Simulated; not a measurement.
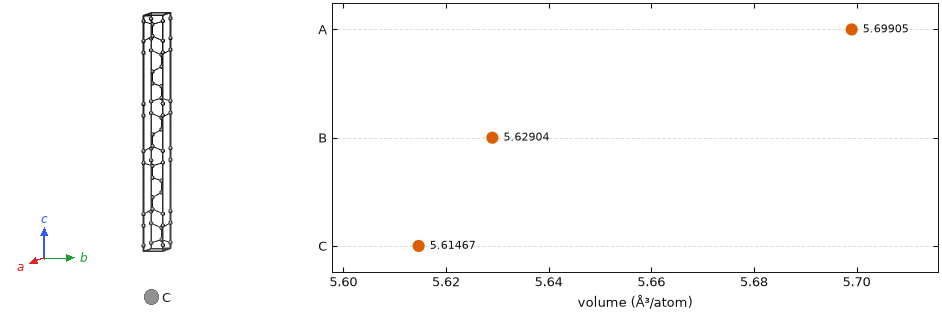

Plotted: volume by functional for C, space group R-3m (No. 166). The labels are replaced by letters. In alphabetical order the cases are: PBE; PBE+D3(BJ); PBEsol. The conventional cell is drawn beside the plot.

Structure:
```cif
data_structure
_symmetry_space_group_name_H-M 'P 1'
_symmetry_Int_Tables_number 1
_cell_length_a 10.3989
_cell_length_b 10.3989
_cell_length_c 10.3989
_cell_angle_alpha 13.931
_cell_angle_beta 13.931
_cell_angle_gamma 13.931
_cell_volume 56.72
loop_
_atom_site_label
_atom_site_type_symbol
_atom_site_fract_x
_atom_site_fract_y
_atom_site_fract_z
_atom_site_occupancy
C1 C 0.02500 0.02500 0.02500 1
C2 C 0.97500 0.97500 0.97500 1
C3 C 0.10830 0.10830 0.10830 1
C4 C 0.89170 0.89170 0.89170 1
C5 C 0.15830 0.15830 0.15830 1
C6 C 0.84170 0.84170 0.84170 1
C7 C 0.37500 0.37500 0.37500 1
C8 C 0.62500 0.62500 0.62500 1
C9 C 0.42500 0.42500 0.42500 1
C10 C 0.57500 0.57500 0.57500 1
```

Calculation: volume and cell lengths of one structure relaxed by several density functionals; plane waves with PAW datasets, Γ-centred k mesh. All runs: no spin polarisation.

- occupations: Gaussian
- smearing width: 0.02 eV

The space group named is that of the starting cell.

**Which letter stands for which functional?**

A: PBE (5.70 Å³/atom); B: PBE+D3(BJ) (5.63 Å³/atom); C: PBEsol (5.61 Å³/atom).

Wall times with 10 atoms in the input, where recorded: PBE cell relaxation, 93 s on 2 threads of Arm Neoverse V1; PBE+D3(BJ) cell relaxation, 1.9 min on 2 threads of AMD EPYC 7R43 (Zen 3); PBEsol cell relaxation, 2.4 min on 2 threads of AMD EPYC 7R43 (Zen 3). Each time covers all that its run computed. The hosts were shared, and the program was a development build.
